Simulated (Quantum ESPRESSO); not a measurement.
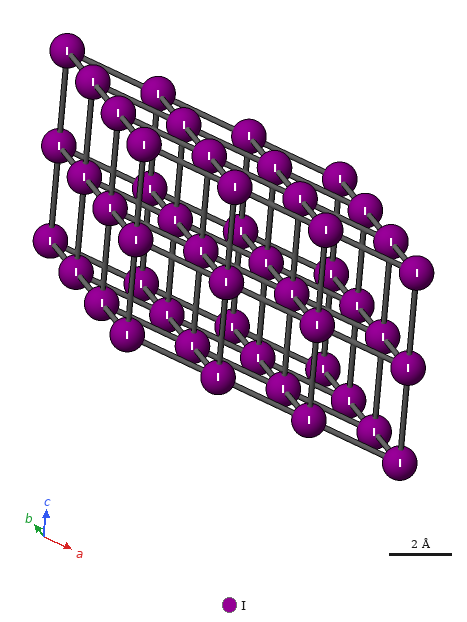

*The structure as given in the input (ball-and-stick view of the cell of the calculation, set on other vectors, repeated 3 × 3 × 2, seen slightly off an axis). An atom can appear more than once, as a periodic image.*

**Projected density-of-states run, with input and output: I**

System: I (1 atom in the cell).
Method: Kohn-Sham DFT of a periodic cell, PBE with D3M(BJ), unnamed-code NC SR PBE, no spin polarisation (Quantum ESPRESSO 7.5).

The structure derives from a Materials Project entry.

Log:
```
This program is part of the open-source Quantum ESPRESSO suite
     for quantum simulation of materials; please cite
         "P. Giannozzi et al., J. Phys.:Condens. Matter 21 395502 (2009);
         "P. Giannozzi et al., J. Phys.:Condens. Matter 29 465901 (2017);
         "P. Giannozzi et al., J. Chem. Phys. 152 154105 (2020);
          URL
     in publications or presentations arising from this work. More details at

     Message from routine setup:
     using ibrav=0 with symmetry is DISCOURAGED, use correct ibrav instead

     G-vector sticks info
     --------------------
     sticks:   dense  smooth     PW     G-vecs:    dense   smooth      PW
     Sum        1153    1147    379                23769    23543    4405

     Using Slab Decomposition

     bravais-lattice index     =            0
     lattice parameter (alat)  =       7.1607  a.u.
     unit-cell volume          =     243.5630 (a.u.)^3
     number of atoms/cell      =            1
     number of atomic types    =            1
     number of electrons       =         7.00
     number of Kohn-Sham states=            9
     kinetic-energy cutoff     =      80.0000  Ry
     charge density cutoff     =     322.0000  Ry
     scf convergence threshold =      2.0E-10
     mixing beta               =       0.5000
     number of iterations used =           16  plain     mixing
     Exchange-correlation= PBE
                           (   1   4   3   4   0   0   0)

     celldm(1)=   7.160721  celldm(2)=   0.000000  celldm(3)=   0.000000
     celldm(4)=   0.000000  celldm(5)=   0.000000  celldm(6)=   0.000000

     crystal axes: (cart. coord. in units of alat)
               a(1) = (  -0.591116   0.538519   0.600482 )
               a(2) = (   0.486639  -0.573126   0.530611 )
               a(3) = (   0.585039   0.567048  -0.635089 )

     reciprocal axes: (cart. coord. in units 2 pi/alat)
               b(1) = (  0.095129  0.933880  0.921460 )
               b(2) = (  1.028887  0.036340  0.980249 )
               b(3) = (  0.949571  0.913354  0.115656 )

     PseudoPot. # 1 for I  read from file:
     I.upf
     Pseudo is Norm-conserving + core correction, Zval =  7.0
    unnamed make-channels, of a published file: Generated using ONCVPSP code by D. R.
     Using radial grid of 1188 points,  8 beta functions with:
                l(1) =   0
                l(2) =   0
                l(3) =   1
                l(4) =   1
                l(5) =   2
                l(6) =   2
                l(7) =   3
                l(8) =   3

     atomic species   valence    mass     pseudopotential
     I                 7.00   126.90450     I ( 1.00)

      2 Sym. Ops., with inversion, found

   Cartesian axes

     site n.     atom                  positions (alat units)
         1        I      tau(   1) = (   0.0000000   0.0000000   0.0000000  )

     --------------------------------------------
     DFT-D3 Dispersion Correction (3-body terms):
     --------------------------------------------
       Reference C6 values for interpolation:

         atom   Coordination number   C6
         I          0.000           703.93
         I          0.997           717.00

       Values used:

         atom   Coordination number  R0_AB[au]  C6      C8
         I          3.861            3.532    717.00  65856.01

         Molecular C6 ( Ry / a.u.^6 ) =       717.00

     number of k points=   406  Fermi-Dirac smearing, width (Ry)=  0.0073

     Number of k-points >= 100: set verbosity='high' to print them.

     Dense  grid:    23769 G-vectors     FFT dimensions: (  45,  40,  45)

     Smooth grid:    23543 G-vectors     FFT dimensions: (  45,  40,  45)

     Initial potential from superposition of free atoms

     starting charge       6.9999, renormalised to       7.0000
     Starting wfcs are    4 randomized atomic wfcs +    5 random wfcs

     Self-consistent Calculation

     iteration #  1     ecut=    80.00 Ry     beta= 0.50
     ParO style diagonalization
     ethr =  1.00E-02,  avg # of iterations = 10.7

     Threshold (ethr) on eigenvalues was too large:
     Diagonalizing with lowered threshold

     ParO style diagonalization
     ethr =  7.63E-05,  avg # of iterations =  6.7

     total energy              =     -25.89471709 Ry
     estimated scf accuracy    <       0.00525483 Ry

     iteration #  2     ecut=    80.00 Ry     beta= 0.50
     ParO style diagonalization
     ethr =  7.51E-05,  avg # of iterations =  4.4

     total energy              =     -25.89518489 Ry
     estimated scf accuracy    <       0.00026303 Ry

     iteration #  3     ecut=    80.00 Ry     beta= 0.50
     ParO style diagonalization
     ethr =  3.76E-06,  avg # of iterations =  6.5

     total energy              =     -25.89523132 Ry
     estimated scf accuracy    <       0.00001608 Ry

     iteration #  4     ecut=    80.00 Ry     beta= 0.50
     ParO style diagonalization
     ethr =  2.30E-07,  avg # of iterations =  5.1

     total energy              =     -25.89523261 Ry
     estimated scf accuracy    <       0.00000034 Ry

     iteration #  5     ecut=    80.00 Ry     beta= 0.50
     ParO style diagonalization
     ethr =  4.82E-09,  avg # of iterations =  6.9

     total energy              =     -25.89523267 Ry
     estimated scf accuracy    <       0.00000001 Ry

     iteration #  6     ecut=    80.00 Ry     beta= 0.50
     ParO style diagonalization
     ethr =  1.81E-10,  avg # of iterations =  6.0

     total energy              =     -25.89523267 Ry
     estimated scf accuracy    <          5.2E-10 Ry

     iteration #  7     ecut=    80.00 Ry     beta= 0.50
     ParO style diagonalization
     ethr =  7.38E-12,  avg # of iterations =  6.5

     End of self-consistent calculation

     Number of k-points >= 100: set verbosity='high' to print the bands.

     the Fermi energy is     4.7339 ev

!    total energy              =     -25.89523267 Ry
     estimated scf accuracy    <          1.1E-11 Ry
     smearing contrib. (-TS)   =      -0.00268401 Ry
     internal energy E=F+TS    =     -25.89254866 Ry

     The total energy is F=E-TS. E is the sum of the following terms:
     one-electron contribution =       3.00740575 Ry
     hartree contribution      =       1.60755480 Ry
     xc contribution           =      -7.88815662 Ry
     ewald contribution        =     -22.56716751 Ry
     DFT-D3 Dispersion         =      -0.05218507 Ry

     convergence has been achieved in   7 iterations

     Forces acting on atoms (cartesian axes, Ry/au):

     atom    1 type  1   force =     0.00000000    0.00000000    0.00000000

     Total force =     0.000000     Total SCF correction =     0.000000

     Computing stress (Cartesian axis) and pressure

          total   stress  (Ry/bohr**3)                   (kbar)     P=      -51.74
  -0.00030376  -0.00004139  -0.00027541          -44.68       -6.09      -40.51
  -0.00004139  -0.00038463  -0.00001709           -6.09      -56.58       -2.51
  -0.00027541  -0.00001709  -0.00036678          -40.51       -2.51      -53.96

=------------------------------------------------------------------------------=
   JOB DONE.
=------------------------------------------------------------------------------=
```

File nscf.out:
```
This program is part of the open-source Quantum ESPRESSO suite
     for quantum simulation of materials; please cite
         "P. Giannozzi et al., J. Phys.:Condens. Matter 21 395502 (2009);
         "P. Giannozzi et al., J. Phys.:Condens. Matter 29 465901 (2017);
         "P. Giannozzi et al., J. Chem. Phys. 152 154105 (2020);
          URL
     in publications or presentations arising from this work. More details at

     Atomic positions and unit cell read from directory:
     ./tmp/pwscf.save/

     Message from routine setup:
     using ibrav=0 with symmetry is DISCOURAGED, use correct ibrav instead
     [opt_tetra]  Optimized tetrahedron method is used.

     G-vector sticks info
     --------------------
     sticks:   dense  smooth     PW     G-vecs:    dense   smooth      PW
     Sum        1153    1147    379                23769    23543    4451

     Using Slab Decomposition

     bravais-lattice index     =            0
     lattice parameter (alat)  =       7.1607  a.u.
     unit-cell volume          =     243.5630 (a.u.)^3
     number of atoms/cell      =            1
     number of atomic types    =            1
     number of electrons       =         7.00
     number of Kohn-Sham states=            9
     kinetic-energy cutoff     =      80.0000  Ry
     charge density cutoff     =     322.0000  Ry
     Exchange-correlation= PBE
                           (   1   4   3   4   0   0   0)

     celldm(1)=   7.160721  celldm(2)=   0.000000  celldm(3)=   0.000000
     celldm(4)=   0.000000  celldm(5)=   0.000000  celldm(6)=   0.000000

     crystal axes: (cart. coord. in units of alat)
               a(1) = (  -0.591116   0.538519   0.600482 )
               a(2) = (   0.486639  -0.573126   0.530611 )
               a(3) = (   0.585039   0.567048  -0.635089 )

     reciprocal axes: (cart. coord. in units 2 pi/alat)
               b(1) = (  0.095129  0.933880  0.921460 )
               b(2) = (  1.028887  0.036340  0.980249 )
               b(3) = (  0.949571  0.913354  0.115656 )

     PseudoPot. # 1 for I  read from file:
     I.upf
     Pseudo is Norm-conserving + core correction, Zval =  7.0
    unnamed make-channels, of a published file: Generated using ONCVPSP code by D. R.
     Using radial grid of 1188 points,  8 beta functions with:
                l(1) =   0
                l(2) =   0
                l(3) =   1
                l(4) =   1
                l(5) =   2
                l(6) =   2
                l(7) =   3
                l(8) =   3

     atomic species   valence    mass     pseudopotential
     I                 7.00   126.90450     I ( 1.00)

      2 Sym. Ops., with inversion, found

   Cartesian axes

     site n.     atom                  positions (alat units)
         1        I      tau(   1) = (   0.0000000   0.0000000   0.0000000  )

     --------------------------------------------
     DFT-D3 Dispersion Correction (3-body terms):
     --------------------------------------------
       Reference C6 values for interpolation:

         atom   Coordination number   C6
         I          0.000           703.93
         I          0.997           717.00

       Values used:

         atom   Coordination number  R0_AB[au]  C6      C8
         I          3.861            3.532    717.00  65856.01

         Molecular C6 ( Ry / a.u.^6 ) =       717.00

     number of k points=  1472 (tetrahedron method)

     Number of k-points >= 100: set verbosity='high' to print them.

     Dense  grid:    23769 G-vectors     FFT dimensions: (  45,  40,  45)

     Smooth grid:    23543 G-vectors     FFT dimensions: (  45,  40,  45)

     The potential is recalculated from file :
     ./tmp/pwscf.save/charge-density

     Starting wfcs are    4 randomized atomic wfcs +    5 random wfcs

     Band Structure Calculation
     ParO style diagonalization

     ethr =  1.43E-10,  avg # of iterations = 30.7

     End of band structure calculation

     Number of k-points >= 100: set verbosity='high' to print the bands.

     the Fermi energy is     4.7477 ev
     (compare with:     4.7339 eV, computed in scf)

=------------------------------------------------------------------------------=
   JOB DONE.
=------------------------------------------------------------------------------=
```

File projwfc.out:
```
This program is part of the open-source Quantum ESPRESSO suite
     for quantum simulation of materials; please cite
         "P. Giannozzi et al., J. Phys.:Condens. Matter 21 395502 (2009);
         "P. Giannozzi et al., J. Phys.:Condens. Matter 29 465901 (2017);
         "P. Giannozzi et al., J. Chem. Phys. 152 154105 (2020);
          URL
     in publications or presentations arising from this work. More details at

     ./tmp/pwscf.save/

     IMPORTANT: XC functional enforced from input :
     Exchange-correlation= PBE
                           (   1   4   3   4   0   0   0)
     Any further DFT definition will be discarded
     Please, verify this is what you really want

     G-vector sticks info
     --------------------
     sticks:   dense  smooth     PW     G-vecs:    dense   smooth      PW
     Sum        1153    1147    379                23769    23543    4451

     Using Slab Decomposition

     Optimized tetrahedron method (read from file)
     [opt_tetra]  Optimized tetrahedron method is used.

     Calling projwave ....

  Problem Sizes
  natomwfc =            4
  nbnd     =            9
  nkstot   =         1472
  npwx     =         2962
  nkb      =           32

     Atomic states used for projection
     (read from pseudopotential files):

     state #   1: atom   1 (I  ), wfc  1 (l=0 m= 1)
     state #   2: atom   1 (I  ), wfc  2 (l=1 m= 1)
     state #   3: atom   1 (I  ), wfc  2 (l=1 m= 2)
     state #   4: atom   1 (I  ), wfc  2 (l=1 m= 3)

[... projections at each k point ...]
Lowdin Charges:

     Atom #   1: total charge =   6.9664, s =  1.9947,
     Atom #   1: total charge =   6.9664, p =  4.9717, pz=  1.6730, px=  1.6953, py=  1.6035,
     Spilling Parameter:   0.0048

=------------------------------------------------------------------------------=
   JOB DONE.
=------------------------------------------------------------------------------=
```

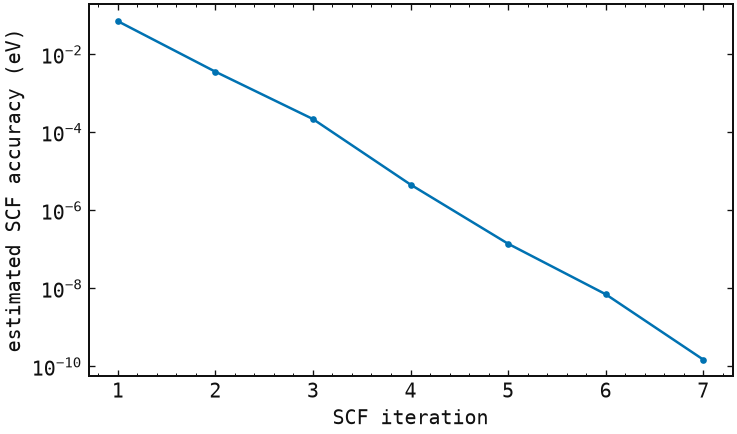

*Convergence of the self-consistent field: estimated SCF accuracy against the iteration.*

The field takes 7 iterations in all.

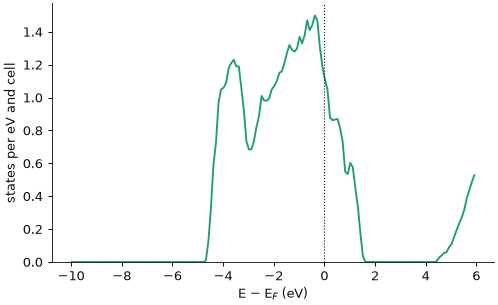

*Density of states from the levels on the mesh of the run, whose fine structure reflects that mesh, with energies from the Fermi level of the run.*

At the top of the window the curve may fall because the computed bands end.

The run was set up as follows.

Input:
```
&CONTROL
  calculation = 'scf'
  prefix = 'pwscf'
  outdir = './tmp'
  pseudo_dir = './pseudo'
  tprnfor = .true.
  tstress = .true.
  disk_io = 'low'
/
&SYSTEM
  ibrav = 0
  nat = 1
  ntyp = 1
  ecutwfc = 80
  ecutrho = 322
  nbnd = 9
  occupations = 'smearing'
  smearing = 'fd'
  degauss = 0.00734986
  vdw_corr = 'grimme-d3'
  dftd3_version = 6
/
&ELECTRONS
  conv_thr = 2d-10
  electron_maxstep = 120
  mixing_beta = 0.5
  mixing_ndim = 16
  diagonalization = 'paro'
/
ATOMIC_SPECIES
I    126.9045 I.upf
CELL_PARAMETERS bohr
  -4.2328202422    3.8561836526    4.2998851294
   3.4846842268   -4.1039924911    3.7995579337
   4.1893004731    4.0604727220   -4.5476939491
ATOMIC_POSITIONS bohr
I      0.0000000000    0.0000000000    0.0000000000
K_POINTS automatic
9 10 9 0 0 0
```

File nscf.in:
```
&CONTROL
  calculation = 'nscf'
  prefix = 'pwscf'
  outdir = './tmp'
  pseudo_dir = './pseudo'
  disk_io = 'low'
/
&SYSTEM
  ibrav = 0
  nat = 1
  ntyp = 1
  ecutwfc = 80
  ecutrho = 322
  nbnd = 9
  occupations = 'tetrahedra_opt'
  vdw_corr = 'grimme-d3'
  dftd3_version = 6
/
&ELECTRONS
  conv_thr = 1d-08
  electron_maxstep = 120
  mixing_beta = 0.5
  mixing_ndim = 16
  diagonalization = 'paro'
/
ATOMIC_SPECIES
I    126.9045 I.upf
CELL_PARAMETERS bohr
  -4.2328202422    3.8561836526    4.2998851294
   3.4846842268   -4.1039924911    3.7995579337
   4.1893004731    4.0604727220   -4.5476939491
ATOMIC_POSITIONS bohr
I      0.0000000000    0.0000000000    0.0000000000
K_POINTS automatic
14 15 14 0 0 0
```

File projwfc.in:
```
&PROJWFC
  prefix = 'pwscf'
  outdir = './tmp'
  filpdos = 'p'
  Emin = -10
  Emax = 15
  DeltaE = 0.05
/
```

Command:
```bash
OMP_NUM_THREADS=1 pw.x -in pw.in > pw.out
OMP_NUM_THREADS=1 pw.x -in nscf.in > nscf.out
OMP_NUM_THREADS=1 projwfc.x -in projwfc.in > projwfc.out
```

Key numbers:

- outcome: converged
- space group (tolerance 0.01 Å): P-1 (2)
- electrons treated: 7
- free energy: −352.3226 eV
- Fermi energy: 4.734 eV
- gap on the k-point mesh: none (metallic)
- pressure: −5.17 GPa
- largest force (length of the vector): under 0.001 eV/Å
- hardware: 1 thread of AMD EPYC (Zen 4), 16 GiB of memory available, shared host
- wall time: 9.1 min
- peak memory: 0.64 GiB

Remarks:

Settings noted for this run: ecut_scale set to 1.15; mixing_ndim set to 16; diagonalization set to paro. The cell holds an odd number of electrons but the run has no spin polarisation. The cell is under a tension of 5.2 GPa at this level, so it is not at its volume of zero pressure.
